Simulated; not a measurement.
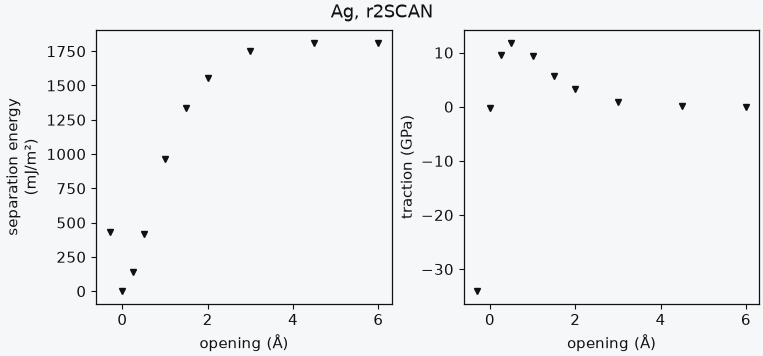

The plot gives the computed separation energy and traction against opening for Ag, space group P6_3/mmc (No. 194).

Structure:
```yaml
crystal:
  lattice:
    - [-2.90370, 0.00000, 0.00000]
    - [-1.45185, -2.51467, 0.00000]
    - [0.00000, 0.00000, 14.24354]
  atoms:
    - { symbol: Ag, position: [0.33333, 0.33333, 0.74998] }
    - { symbol: Ag, position: [0.33333, 0.33333, 0.08332] }
    - { symbol: Ag, position: [0.33333, 0.33333, 0.41665] }
    - { symbol: Ag, position: [0.66667, 0.66667, 0.91665] }
    - { symbol: Ag, position: [0.66667, 0.66667, 0.24998] }
    - { symbol: Ag, position: [0.66667, 0.66667, 0.58332] }
```

Computed with an electronic-structure code: rigid opening of a crystal across a plane by lengthening cell vector c along the normal, one cut a cell, unrelaxed, by plane-wave density functional theory with PAW datasets, free energies less that of the undisturbed cell; scalar-relativistic. Level: r2SCAN, no spin polarisation.

- wave cutoff: 500 eV
- k mesh: 23×23×5
- occupations: Gaussian
- smearing width: 0.15 eV
- k shift: (0, 0, 0) (mesh steps)
- start: relaxed
- height of the cut: 0 (fraction of cell vector c)

What work of separation does the curve reach?

The energy levels off at about 1810 mJ/m², the work of separating the two rigid halves, or 906 mJ/m² for each new face on average.

Is the starting structure at a minimum along this coordinate?

Yes: the energy rises on both sides of the starting structure, which is therefore a minimum along this path.

Read off the course of the traction.

It goes from −34.07 GPa at opening −0.30 Å to 0.01 GPa at 6.00 Å, not monotonically, with a high of 11.85 GPa at 0.50 Å.

Time and hardware: 10 of the runs behind this (r2SCAN single point; inputs of 6 atoms) needed 60 to 94 s of wall time each (median 78 s), on 2 threads of virtual AMD Turin (Zen 5). Launch command: `dft run input.yaml --threads 2 --pin off --max-ram 5120MiB --backend cpu --events-out ev --progress --plain --runs-dir out`. The hosts were shared, and the program was a development build.
